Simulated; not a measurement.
Structure data:

```xyz
4
Lattice="3.9204 0.0000 0.0000 -1.9602 3.3952 0.0000 0.0000 0.0000 6.7375" Properties=species:S:1:pos:R:3 pbc="T T T"
Al    0.0000    2.2634    0.0280
Al    1.9602    1.1317    3.3968
As    0.0000    2.2634    2.5053
As    1.9602    1.1317    5.8740
```

### Interpret the file: composition, symmetry and coordination.

Formula: AlAs. Space group: P6_3mc (No. 186). Lattice: primitive hexagonal. It belongs to the family called wurtzite. Content of the cell: 2 Al, 2 As (Z = 2). Each Al is bonded to four As in a tetrahedral arrangement at 2.43 to 2.48 Å. Each As atom has four Al in a tetrahedral arrangement at 2.43 to 2.48 Å around it. The bonds build a three-dimensional framework.

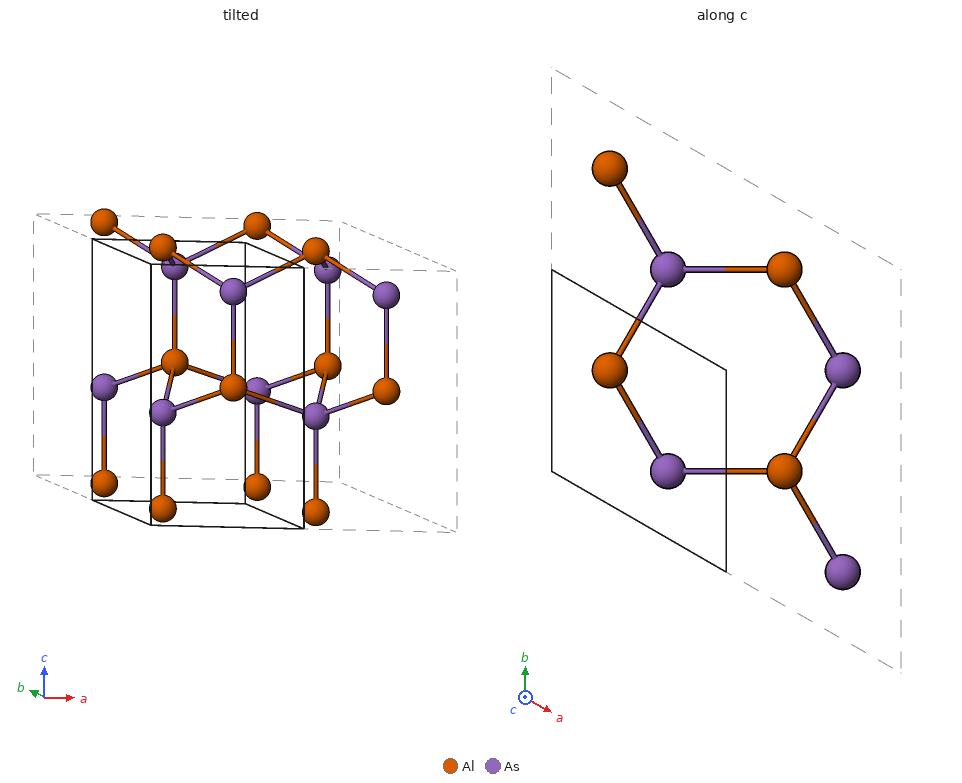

This ball-and-stick model is shown slightly off an axis and along the c axis. The conventional unit cell (solid box) is repeated to 2×2×1 cells.

The initial geometry was a structure listed in the Materials Project. Later steps of the study changed the cell or its atoms. A calculation with the program used it as input.

Timing: the run behind this (4 atoms in its input, 2 SCF iterations) took 16 s on one thread of Intel Xeon at 2.7 GHz, with a peak memory of 0.39 GiB. The host was shared with other jobs. The program was a development build.
